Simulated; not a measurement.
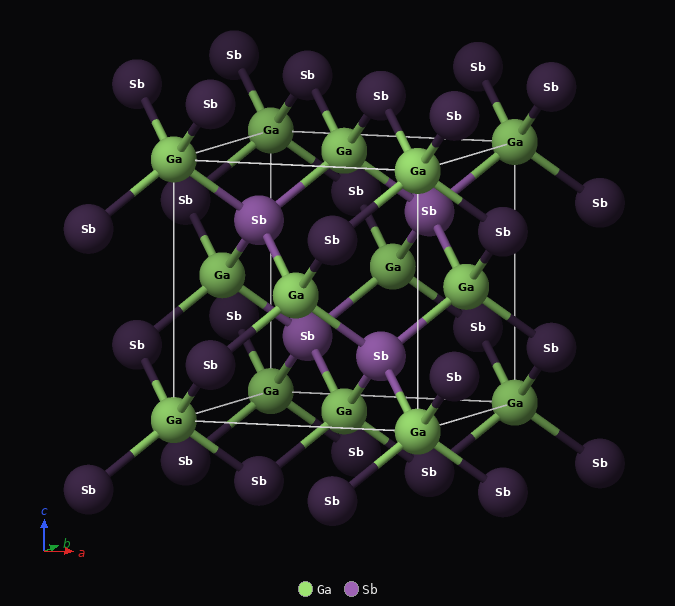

Shown here is a ball-and-stick view of the crystal, taken slightly off an axis. The lines enclose the conventional unit cell; boundary atoms appear with their images. The first bonded neighbours in the surrounding cells are also shown, in fainter colours.

GaSb, zinc blende (sphalerite type), space group F-43m (No. 216), a = 6.132 Å, b = 6.132 Å, c = 6.132 Å, α = 90.00°, β = 90.00°, γ = 90.00°. Starting structure: a structure as deposited in the Crystallography Open Database. Earlier steps of the study may have refined or changed the cell and positions. A calculation with the program used it as input.

This one geometry was computed with an electronic-structure code (DFT, plane waves, PAW) at three levels of theory: r2SCAN, PBE0 and HSE06. It was relaxed beforehand with r2SCAN.

### How does the band gap change with the level of theory?

r2SCAN: a gap of 0.41 eV, direct; HSE06: a gap of 0.77 eV, direct; PBE0: a gap of 1.33 eV, direct.

### Collect the results in a table.

| level | cutoff (eV) | k-mesh of the run's cell | gap (eV) | pressure (GPa) |
| --- | --- | --- | --- | --- |
| r2SCAN | 500 | 8×8×8 | 0.41 | 0.0 |
| PBE0 | 420 | 6×6×6 | 1.33 | 0.0 |
| HSE06 | 420 | 6×6×6 | 0.77 | 0.2 |

Gaps are taken on the k-mesh, the band path or extra points of each run.

Wall-clock times with 2 atoms in the input: r2SCAN single point, 9.1 s; PBE0 single point, 2.6 min; HSE06 single point, 2.6 min. They ran on 2 threads (processor not recorded). Launch command: `dft run input.yaml --threads 2 --pin off --max-ram 2211MiB --backend cpu --events-out ev --progress --plain --runs-dir out`. This isn't a like-for-like benchmark. The program was a development build.
